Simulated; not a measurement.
```xyz
4
Lattice="3.7100 0.0000 0.0000 -1.8550 3.2130 0.0000 0.0000 0.0000 5.6910" Properties=species:S:1:pos:R:3 pbc="T T T"
As    1.8550    1.0710    4.2683
As    0.0000    2.1420    1.4227
Mn    0.0000    0.0000    2.8455
Mn    0.0000    0.0000    0.0000
```

Space group P6₃/mmc (the run itself found P-3m1); computed pressure about −11 GPa in this cell; the SCF solution may not be the lowest one; the program warned that another magnetic order may lie lower; spin-polarised.

Level of theory: Kohn-Sham DFT of a periodic cell, PBEsol, built-in PAW.

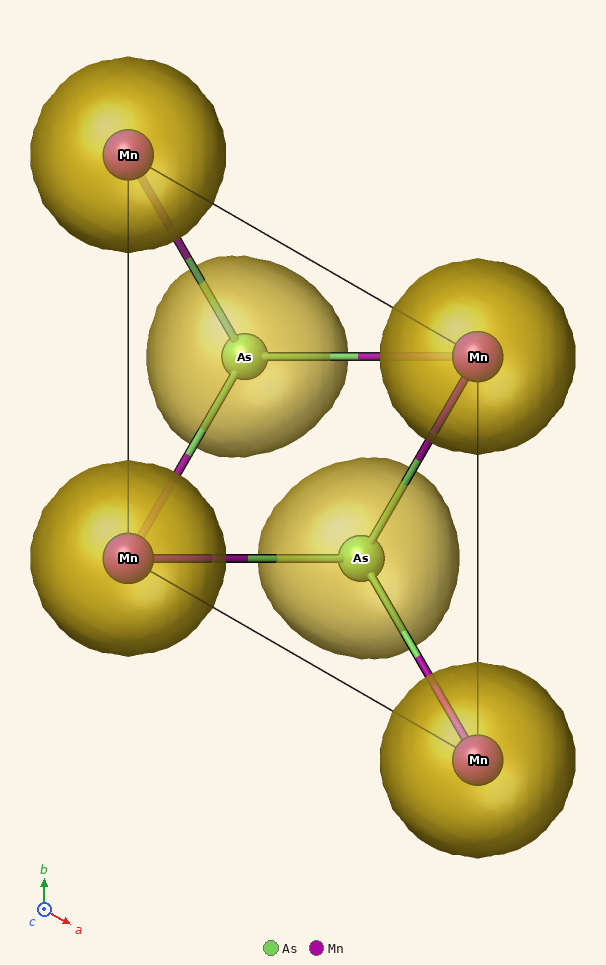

MnAs. Isosurface of the valence pseudo-density at 0.6 e/Å³ (yellow), seen along the c axis. Sticks mark near contacts.

Core electrons are frozen (PAW), and the valence fields are smoothed inside the atomic spheres.

**How is the density connected at this value?**

At this value the density breaks into separate islands; it holds about 80 % of the electrons treated as valence (semicore included). It bridges none of the near contacts. It is pinched off along the sampled Mn–As (2.57 Å) contacts. On the grid the lowest density along these lines, outside the cores, is 0.36 e/Å³ (Mn–As, 2.57 Å).

**How are the moments arranged in this solution?**

Antiferromagnetic in this solution, which needn't be the ground state, with every nearest magnetic neighbour opposed; site moments Mn: +3.0 μB and −3.0 μB in one cell of 4 atoms.

Run time: the PBEsol single point behind this (4 atoms in its input) took 9.3 s on 2 threads of Arm Neoverse V2, with a peak memory of 0.5 GiB. Command: `dft run input.yaml --threads 2 --pin off --max-ram 5632MiB --backend cpu --events-out ev --progress --plain --runs-dir out`. The host was shared with other jobs. The program was a development build.
